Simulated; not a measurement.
# Mg (P6_3/mmc): relaxation of cell and ions from a Python script

What cell does Mg (P6_3/mmc) relax to? A script is to give a relaxation of cell and ions; the system is Mg (P6_3/mmc).

All numbers are computed with the Python package of the program. Level of theory: DFT PBE, plane waves, PAW.

**The experiment to reproduce.**

Magnesium, hexagonal close-packed (P6₃/mmc)

Q: What is the spacing of the hexagonal planes?
A: STEM fringes in the Mg layers of a Mg/Co multilayer give c/2 = 0.26 ± 0.01 nm, matching bulk Mg [3]. This agrees with the hexagonal close-packed structure but is too coarse to test a computed c.

Q: How stiff is it?
A: Nanoindentation of a diamond-polished polycrystal gives a Young modulus of 38 ± 2 GPa [2], below the usual 45 GPa or so.

Q: How well does it conduct?
A: At room temperature, a film on glass has a resistivity of 5.69 ± 0.06 μΩ cm, above the usual 4.4 μΩ cm or so, probably because of surface oxide or impurities [1]. Phonons and defects supply all of this, so a static, perfect crystal would show none.

Q: What do core-level spectra show?
A: XPS of an argon-sputtered film puts Mg 2p at 48.7 eV [6], a doubtful value about 1 eV below the usual one. In ball-milled Mg(B₃H₈)₂–MgH₂, a small, broad X-ray absorption peak near 1300 eV is assigned to metallic Mg at the surface [5].

Q: How does its deposition compare with sodium's?
A: In tetrahydrofuran, cyclic voltammetry places Mg deposition 0.57 V above that of Na [4], which is not a difference of standard potentials.

Sources

[1] "The highly tunable Mg-Ni-H switchable mirror system" (2005, arXiv:cond-mat/0503147)
[2] "Enhancing Magnesium Bioactivity for Biomedical Applications: Effects of Laser Texturing and Sandblasting on Surface Properties" (2024, doi:10.3390/ma17204978)
[3] "Investigation of the thermal stability of Mg/Co periodic multilayers for EUV applications" (2011, arXiv:1112.1292)
[4] "Magnesium-Sodium Hybrid Battery With High Voltage, Capacity and Cyclability" (2018, doi:10.3389/fchem.2018.00611)
[5] "Thermal Conversion of Unsolvated Mg(B3H8)2 to BH4– in the Presence of MgH2" (2021, doi:10.1021/acsaem.1c00159)
[6] "Destabilized Passivation Layer on Magnesium-Based Intermetallics as Potential Anode Active Materials for Magnesium Ion Batteries" (2019, doi:10.3389/fchem.2019.00007)

Compared below:

From “Thermoelastic equation of state and melting of Mg metal at high pressure and high temperature”, 2019, arxiv:1909.00645, for a powder of Mg at 300 K: lattice constant a 3.209 ± 0.002 Å; lattice constant c 5.211 ± 0.003 Å.

How close the calculation comes is told below.

## 1. Starting point

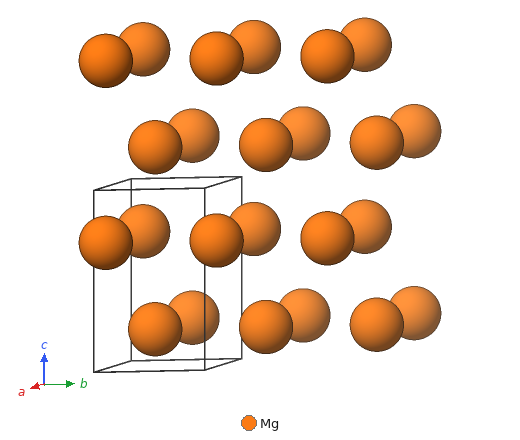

The structure that the script starts from, seen slightly off an axis (magnesium orange). 2×3×2 cells are drawn. Atoms on cell faces are repeated.

Input file POSCAR_mg:

```text
Mg
1.0
   3.20930000    0.00000000    0.00000000
  -1.60465000    2.77933533    0.00000000
   0.00000000    0.00000000    5.21030000
Mg
2
Direct
   0.33333333    0.66666667    0.25000000
   0.66666667    0.33333333    0.75000000
```

## 2. The script

vcrelax_mg.py

```python
"""Relax cell and ions of Mg."""

import json

import dft
from ase import Atoms
from ase.io import read
from ase.neighborlist import neighbor_list
import matplotlib.pyplot as plt
import numpy as np

def edges_and_angles(cell):
    cell = np.asarray(cell)
    a, b, c = np.linalg.norm(cell, axis=1)
    cosines = cell[1] @ cell[2] / (b * c), cell[0] @ cell[2] / (a * c), cell[0] @ cell[1] / (a * b)
    return (a, b, c, *np.degrees(np.arccos(cosines)))

atoms = read("POSCAR_mg", format="vasp")
structure = dft.Crystal.from_ase(atoms)

# every cell quantity that the symmetry leaves free
base = (
    structure.calculation()
    .kpoints(9, 9, 5)
    .functional("pbe")
    .basis(450)
    .occupations(dft.OccupationsMethod.METHFESSEL_PAXTON, width=0.15)
    .relax(force_tolerance=0.005, max_steps=100, cell=True, stress_tolerance=0.1)
)
result = base.run(threads=1, events_out="events.ndjson")
with open("events.ndjson") as stream:
    events = [json.loads(line) for line in stream]
steps = [e["data"] for e in events if e["event"] == "relax_step"]
r = result.report
print("step   energy (eV)     max comp. (eV/A)   P (GPa)  SCF")
for s in steps:
    print(f"{s['step']:4d} {s['lagrangian_ev']:15.5f} {s['allowed_force_max_ev_ang']:12.4f} {s['pressure_gpa']:10.3f} {s['n_scf']:5d}")

first, last = steps[0], steps[-1]
symbols = [site.symbol for site in result.lattice.sites]
print(f"energy gained {first['lagrangian_ev'] - last['lagrangian_ev']:.4f} eV in {len(steps) - 1} steps")
for label, vectors in (("before", first["cell_ang"]), ("after", result.lattice.cell_ang)):
    print(label, "a b c (A) {:.4f} {:.4f} {:.4f}  angles {:.2f} {:.2f} {:.2f}".format(*edges_and_angles(vectors)), f" V = {abs(np.linalg.det(vectors)):.3f} A^3")
print("final stress xx yy zz (GPa, compression positive):", np.round(np.diag(r["stress_gpa"]), 3) + 0.0)

fig, (top, bottom) = plt.subplots(2, 1, sharex=True, figsize=(4.5, 4))
top.plot([s["lagrangian_ev"] - last["lagrangian_ev"] for s in steps], "o-")
top.set_ylabel("E - E(final) (eV)")
bottom.semilogy([max(s["allowed_force_max_ev_ang"], 1e-6) for s in steps], "s-")
bottom.set(xlabel="step", ylabel="largest force (eV/A)")
fig.tight_layout()
fig.savefig("relax.png", dpi=100)

print("atom   start x y z (A)              end x y z (A)")
for symbol, a, b in zip(symbols, first["positions_ang"], last["positions_ang"]):
    print(f"{symbol:3s}", " ".join(f"{v:8.4f}" for v in a), "  ", " ".join(f"{v:8.4f}" for v in b))

final = Atoms(symbols, positions=last["positions_ang"], cell=result.lattice.cell_ang, pbc=True)
i, j, d = neighbor_list("ijd", final, 4.5)
print("neighbours within 1.2 times the shortest distance of each atom (A)")
for atom in range(len(final)):
    near = [m for m in np.argsort(d) if i[m] == atom]
    shell = [m for m in near if d[m] < 1.2 * d[near[0]]]
    print(f"{symbols[atom]}{atom} ({len(shell)}):", ", ".join(f"{symbols[j[m]]} {d[m]:.3f}" for m in shell))

print("relaxed fractional positions")
for site in result.lattice.sites:
    print(f"  {site.symbol:2s}", " ".join(f"{v % 1:8.5f}" for v in np.round(site.position_frac, 5)))

for key in ("converged", "n_iterations", "n_electrons", "n_kpoints", "n_pw", "n_symmetry_ops", "free_energy_ev", "fermi_energy_ev"):
    print(f"{key:18s} {r[key]}")

print("energy terms (eV)")
for term, value in r["components"].items():
    if abs(value) > 1e-9:
        print(f"  {term:26s} {value:16.5f}")
```

## 3. What the engine is handed

The engine receives this input:

```yaml
crystal:
  lattice:
    - [3.2093, 0.0, 0.0]
    - [-1.60465, 2.77933533, 0.0]
    - [0.0, 0.0, 5.2103]
  atoms:
    - { symbol: Mg, position: [0.33333333, 0.66666667, 0.25] }
    - { symbol: Mg, position: [0.66666667, 0.33333333, 0.75] }
basis:
  ecutwfc: 450.0
kpoints:
  mp_grid:
    grid: [9, 9, 5]
hamiltonian:
  xc: pbe
scf:
  occupations:
    method: methfessel_paxton
    width: 0.15
relax:
  f_tol: 0.005
  max_steps: 100
  cell:
    stress_tol: 0.1
```

## 4. The run

Started as:

```bash
> python vcrelax_mg.py
```

What it wrote:

```text
step   energy (eV)     max comp. (eV/A)   P (GPa)  SCF
   1     -3847.59802       0.0000     -0.493     5
   2     -3847.59904       0.0000     -0.106     3
   3     -3847.59909       0.0000      0.003     3
   4     -3847.59907       0.0000      0.003     3
energy gained 0.0011 eV in 3 steps
before a b c (A) 3.2093 3.2093 5.2103  angles 90.00 90.00 120.00  V = 46.474 A^3
after a b c (A) 3.1914 3.1914 5.1938  angles 90.00 90.00 120.00  V = 45.813 A^3
final stress xx yy zz (GPa, compression positive): [ 0.008  0.008 -0.007]
atom   start x y z (A)              end x y z (A)
Mg    0.0000   1.8529   1.3026     -0.0000   1.8426   1.2985
Mg    1.6047   0.9264   3.9077      1.5957   0.9213   3.8954
neighbours within 1.2 times the shortest distance of each atom (A)
Mg0 (12): Mg 3.184, Mg 3.184, Mg 3.184, Mg 3.184, Mg 3.184, Mg 3.184, Mg 3.191, Mg 3.191, Mg 3.191, Mg 3.191, Mg 3.191, Mg 3.191
Mg1 (12): Mg 3.184, Mg 3.184, Mg 3.184, Mg 3.184, Mg 3.184, Mg 3.184, Mg 3.191, Mg 3.191, Mg 3.191, Mg 3.191, Mg 3.191, Mg 3.191
relaxed fractional positions
  Mg  0.33333  0.66667  0.25000
  Mg  0.66667  0.33333  0.75000
converged          True
n_iterations       3
n_electrons        20.0
n_kpoints          36
n_pw               989
n_symmetry_ops     24
free_energy_ev     -3847.5990722422393
fermi_energy_ev    5.625793243807104
energy terms (eV)
  e_band                           -714.57557
  e_kinetic                         149.69244
  e_local                         -3238.98880
  e_nonlocal                        191.33582
  e_hartree                        1156.60397
  e_xc                              -56.83871
  e_vxc                             -73.32318
  e_paw                            -585.02457
  e_vpaw                            -56.49997
  e_augmentation_tail                -0.00001
  e_ewald                         -1464.37998
  e_smearing                          0.00077
```

Run time: 5.6 s. Hardware: 1 thread of Arm Neoverse V1, shared host; peak memory 0.45 GiB.

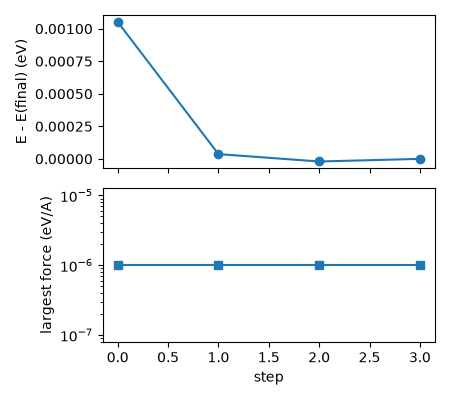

relax.png, as the script drew it.

Lines on the test bed's own set-up are left out of the output.

## 5. Size and end state of the run

From the engine's report, whether the script printed it or not:

```csv
item,value
SCF cycles in all,14
k-points solved,36
plane waves,989
bands,14
valence electrons,20
free energy (eV),-3847.59907
Fermi level (eV),5.626
"lowest empty less highest filled level on the mesh, by band count (eV)",-2.244
pressure (GPa; positive when compressed),0.00
```

## 6. Path of the relaxation

Step by step:

```
step  E - E(step 1) (eV/cell)  largest force component (eV/Å)  pressure (GPa)  volume (Å³)
   1                   0.0000                          0.0000           -0.49        46.47
   2                  -0.0010                          0.0000           -0.11        45.96
   3                  -0.0011                          0.0000            0.00        45.81
   4                  -0.0011                          0.0000            0.00        45.81
```

Step 1 is the start. Step 4 repeats the geometry before it on a plane-wave basis chosen anew for that cell, so its energy need not be comparable with the rows above.

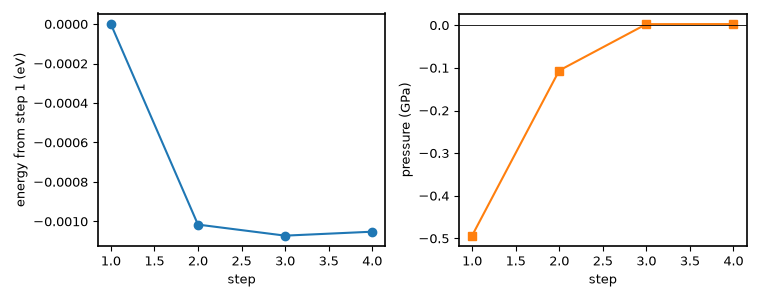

Energy and pressure along the relaxation.

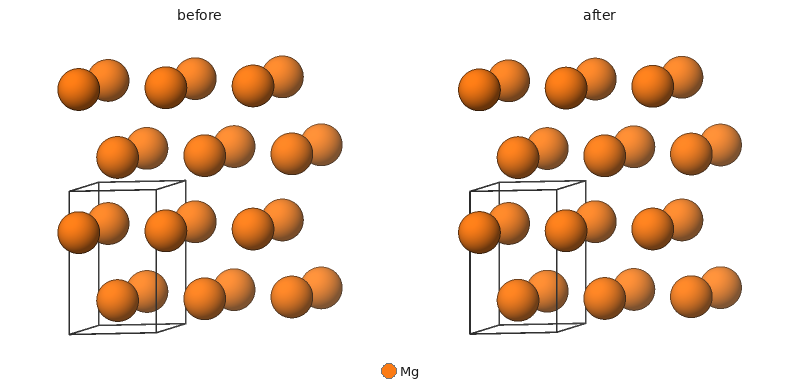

The structure before (left) and after (right) the relaxation, drawn at the same scale. The change is too small to see at this scale.

|  | before | after | change |
| --- | --- | --- | --- |
| a (Å) | 3.209 | 3.191 | -0.6 % |
| b (Å) | 3.209 | 3.191 | -0.6 % |
| c (Å) | 5.210 | 5.194 | -0.3 % |
| volume (Å³/atom) | 23.24 | 22.91 | -1.4 % |
| shortest distance (Å) | 3.197 | 3.184 | -0.4 % |
| space group (0.01 Å) | P6_3/mmc | P6_3/mmc | same |

Forces and stress were held to the start's 24 operations: a distortion of lower symmetry was not tested.

## 7. Summary of results

| quantity | value |
| --- | --- |
| free energy | -3847.5991 eV (-1923.7995 eV/atom) |
| moves of the relaxation | 2 |
| energy gained (ahead of the last change of basis) | 0.5 meV/atom |
| last largest force component | 0.0000 eV/Å |
| relaxed conventional cell | a = 3.191 Å, b = 3.191 Å, c = 5.194 Å, α = 90.00°, β = 90.00°, γ = 120.00° |
| space group at the end | P6_3/mmc |

Against the measured lattice constant a of Mg, 3.209 Å (300 K; powder; quoted in “Thermoelastic equation of state and melting of Mg metal at high pressure and high temperature”, 2019, arxiv:1909.00645), the calculated 3.191 Å is off by -0.5 %. Measured lattice constant c of Mg: 5.211 Å (300 K; powder; quoted in “Thermoelastic equation of state and melting of Mg metal at high pressure and high temperature”, 2019, arxiv:1909.00645). This calculation gives 5.194 Å (-0.3 %). 2 values of this kind are on record (5.211 to 5.213 Å); this one was drawn at random, those with a stated uncertainty first. That is the cell relaxed with PBE, without thermal expansion or zero-point motion. The volume shrank by 1.4 % over 2 moves, and the space group stayed P6_3/mmc. Reading the output:
- Forces vanish by symmetry, so the ions can't move, and the end may be a saddle.
- The energy terms are those on the plane-wave grid, with the one-centre PAW part apart; e_band, e_vxc and e_vpaw aren't summands of the total.
- The mesh is modest for a metal, so energies can be off by several to tens of meV an atom and pressures by half a GPa or more; differences at equal mesh fare better.
- The zero of the levels is a convention of the potentials, so an absolute Fermi energy is no work function.
- Energies along a relaxation are free energies. Rows at an unchanged volume are solved on a plane-wave basis chosen afresh for that cell, so the energy jumps there and such rows are no steps of the walk.
